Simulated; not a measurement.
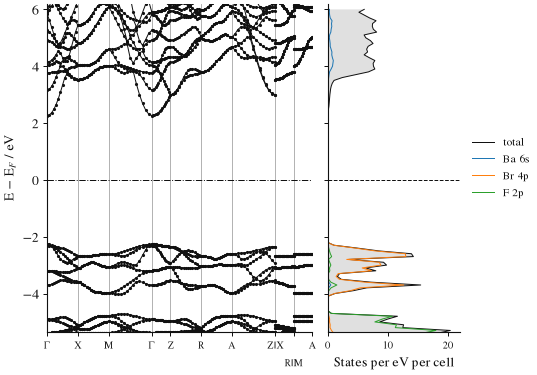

Band structure and density of states. Energies are counted from the Fermi level. The partial curves are projected on Löwdin-orthogonalised atomic shells; they sum to less than the total at higher energies, where shells without a projector contribute.

System: BaBrF, space group P4/nmm (No. 129), 6 atoms in the cell.

Space group P4/nmm:1 (No. 129). a = 4.401 Å, b = 4.401 Å, c = 7.240 Å, α = 90.00°, β = 90.00°, γ = 90.00°
| atom | site | symmetry | x | y | z |
| --- | --- | --- | --- | --- | --- |
| Ba | 2c | 4mm | 0.5000 | 0.0000 | 0.1920 |
| Br | 2c | 4mm | 0.5000 | 0.0000 | 0.6491 |
| F | 2a | -4m2 | 0.0000 | 0.0000 | 0.0000 |

Computed with an electronic-structure code: DFT LDA, scalar-relativistic, plane waves, PAW, no spin polarisation, 6×6×4 k mesh, 420 eV cutoff.

Is there a gap? Give its size, its kind and where the band edges lie.

Answer. An insulator. The gap along this path is 4.53 eV and direct: both edges lie at Γ.

Which states form the top of the valence band?

Answer. By projected weight, the top eV of the valence band is Br 4p almost alone.

What are the direct gaps at A, X and Z?

Answer. The direct gaps are 7.28 eV at A, 6.21 eV at X and 5.35 eV at Z.

How much do the top valence band and the lowest conduction band disperse along the path?

Answer. The top valence band spans 0.5 eV and the lowest conduction band 2.4 eV.

Cost: the LDA single point behind this (6 atoms in its input) took 59 s on one thread of Arm Neoverse V2, with a peak memory of 0.59 GiB. Launch command: `dft run input.yaml --threads 1 --pin off --max-ram 2560MiB --backend cpu --events-out ev --progress --plain --runs-dir out`. The host was shared with other jobs. The program was a development build.
